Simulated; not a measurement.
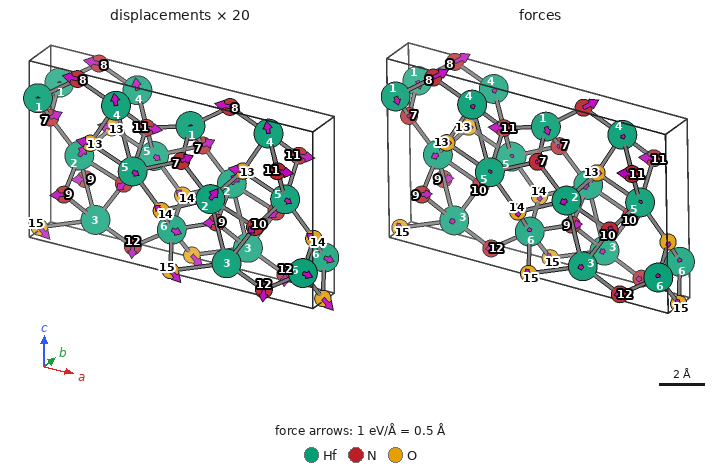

Left: a crystal of Hf$_{2}$N$_{2}$O (set up in Cm) in its unrelaxed database cell, with purple arrows for the displacements applied to it (without the part that the change of the cell carries along). Right: the displaced structure with the computed forces. Besides, the cell is strained by +1.8 % along [−1 0 3], +1.2 % along b, −2.6 % along [1 0 1] (volume +0.3 %). The picture is a ball-and-stick view of the conventional cell (2 times the calculation's cell), seen slightly off an axis. Lengths and directions refer to the drawn axes.

All numbers below come from an electronic-structure code, DFT PBEsol, scalar-relativistic, plane waves, PAW. (plane-wave cutoff 420 eV; k-point mesh 8 × 8 × 4; occupations gaussian; smearing width 0.02 eV; no spin polarisation)

Question: Where do the forces point?

Answer: Atoms are displaced by up to 0.04 Å (root mean square over those that move 0.03 Å) relative to the cell: Hf2 0.03 Å along [1 0 3], N11 0.04 Å roughly along +a, O15 0.04 Å along [2 0 −3]. No relaxation follows. Some distances before and after: Hf–N 2.165 → 2.050 to 2.185 Å, Hf–Hf 3.097 → 3.194 Å, Hf–O 2.709 → 2.621 Å, Hf–N 2.105 → 2.018 Å. The space group stays Cm (No. 8). Energy change: +22.8 meV per atom. Pressure: −5.1 GPa before, −5.0 GPa after. The principal stresses (compression positive) are 3.6 GPa along [1 0 1], −8.0 GPa along b, −10.7 GPa roughly along [−1 0 3]. The largest force is 1.7 eV/Å, on N8, roughly along [1 0 1]. The forces point partly back along the displacements (cosine −0.70). The gap on the k-mesh: 1.81 eV before, 1.75 eV after.

Of two timed runs behind this (PBEsol single point; inputs of 15 atoms), the shorter took 60 s of wall time and the longer 88 s, on 4 threads of Arm Neoverse V1. Launch command: `dft run input.yaml --threads 4 --pin off --max-ram 7168MiB --backend cpu --events-out ev --progress --plain --runs-dir out`. The hosts were shared, and the program was a development build.
